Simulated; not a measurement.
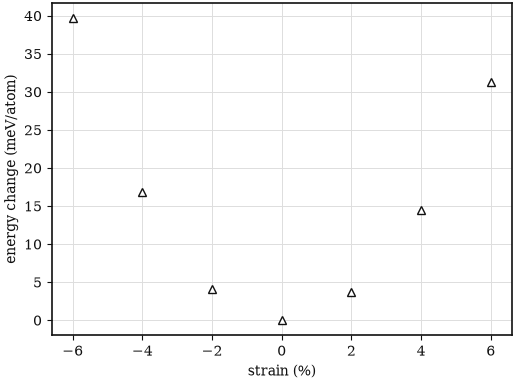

The figure shows the energy change against strain.

Method: energy, stress and cell of a relaxed crystal along a series of strains, atoms and what the cell freedom names relaxed within the symmetry; stress is positive in compression; plane waves with PAW datasets, Γ-centred k mesh; energies extrapolated to zero smearing. Level: r2SCAN, no spin polarisation.

**For which of these solids was it computed?**
A. TiSi₂, Fddd (No. 70), 14.0 Å³/atom, strain kind clamped c
B. HfO₂, P4_2/mnm (No. 136), 12.6 Å³/atom, strain kind shear ca
C. TiAl₃, Pm-3m (No. 221), 15.5 Å³/atom, strain kind clamped c
D. SnO₂, P4_2/mnm (No. 136), 12.1 Å³/atom, strain kind biaxial ab

C, TiAl₃: energy change from 0.00 meV/atom to 39.65 meV/atom. The others give: TiSi₂, energy change from 0.00 meV/atom to 5.65 meV/atom; HfO₂, energy change from 0.00 meV/atom to 62.09 meV/atom; SnO₂, energy change from 0.00 meV/atom to 53.86 meV/atom.

Timing: 24 timed runs behind this (inputs of 4 to 6 atoms) took 4.8 s to 8.8 min of wall time each (median 81 s), on one thread of various AMD EPYC, Arm Neoverse and Intel Xeon processors. The hosts were shared with other jobs. The program was a development build.
